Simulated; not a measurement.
A periodic structure is given below.

Space group F-43m (No. 216). a = 5.088 Å, b = 5.088 Å, c = 5.088 Å, α = 90.00°, β = 90.00°, γ = 90.00°
```
atom  site  symmetry       x       y       z
  Al    4a      -43m  0.0000  0.0000  0.0000
  As    4c      -43m  0.2500  0.7500  0.7500
```

### Before looking at a picture, describe the arrangement of atoms.

It has the composition AlAs. The lattice is face-centred cubic and the space group F-43m (No. 216). The structure is of the kind named zinc blende (sphalerite type). The cell has 8 atoms, namely 4 Al, 4 As. The polyhedra are AlAs4 tetrahedra; they share corners. Al is coordinated by four As in a tetrahedral arrangement at 2.20 Å. Each As atom has four Al in a tetrahedral arrangement at 2.20 Å around it. The bonds build a three-dimensional framework.

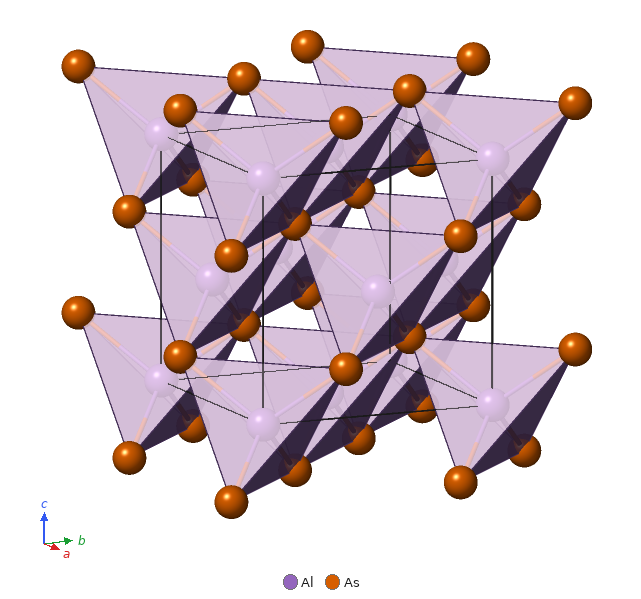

Crystal structure, polyhedral style, seen slightly off an axis. The wireframe shows the conventional unit cell. Some atoms of the next cells are drawn as well. Colours: aluminium purple, arsenic orange.

Origin of the cell: a structure as deposited in the Crystallography Open Database. It was relaxed with DFT PBE, scalar-relativistic, plane waves, PAW under a constraint or pressure on the cell, so some stress remains.

At this level of theory the cell isn't at rest (compressed, at 50 GPa), so its distances can differ from those at equilibrium, the more so the softer the solid.

The PBE cell relaxation behind this (2 atoms in its input) took 4.7 s (wall time) on one thread of AMD EPYC 9R45 (Zen 5), with a peak memory of 0.38 GiB. Launch command: `dft run input.yaml --threads 1 --pin off --max-ram 3072MiB --backend cpu --events-out ev --progress --plain --runs-dir out`. The host was shared with other jobs. The program was a development build.
